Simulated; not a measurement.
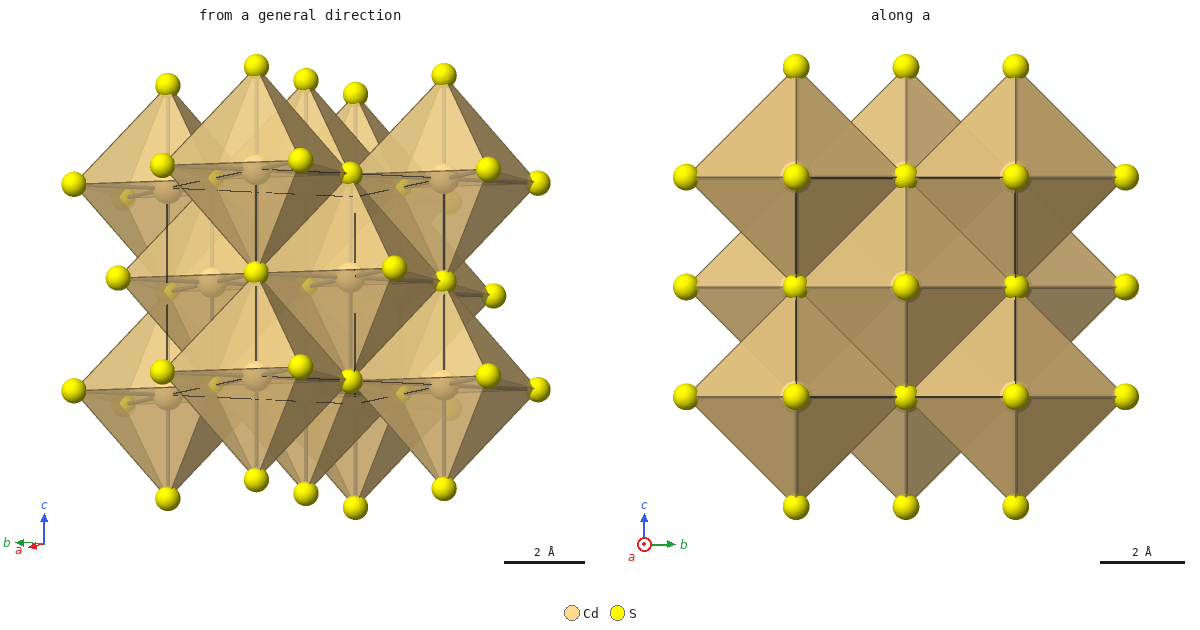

View from a general direction and along the a axis, drawn as a polyhedral model. Lines trace the edges of the conventional unit cell. Some neighbours outside the box are added.

The box has a = 5.23 Å, b = 5.23 Å, c = 5.23 Å, α = 90.00°, β = 90.00°, γ = 90.00°.

Bonding distances used: Cd–S up to 3.24 Å (cut-off distances).

The composition is CdS.

Question: State the lattice type.

Answer: Face-centred cubic.

Question: Identify the space group.

Answer: Fm-3m (No. 225), with Cd on 4a and S on 4b.

Question: Describe the environment of the S atoms.

Answer: Six Cd in an octahedral arrangement at about 2.6 Å.

Question: What kind of network do the bonds form?

Answer: The bonds build a three-dimensional framework.

Its origin is a structure listed in the Materials Project. The cell was then strained or its atoms displaced on purpose. The program was used for an electronic-structure calculation on it.

At this level of theory the cell isn't at rest (compressed, at 15 GPa), so its distances can differ from those at equilibrium, the more so the softer the solid.

Run time: the PBE single point behind this (2 atoms in its input) needed 0.74 s of wall time on one thread (processor not recorded). The program was a development build.
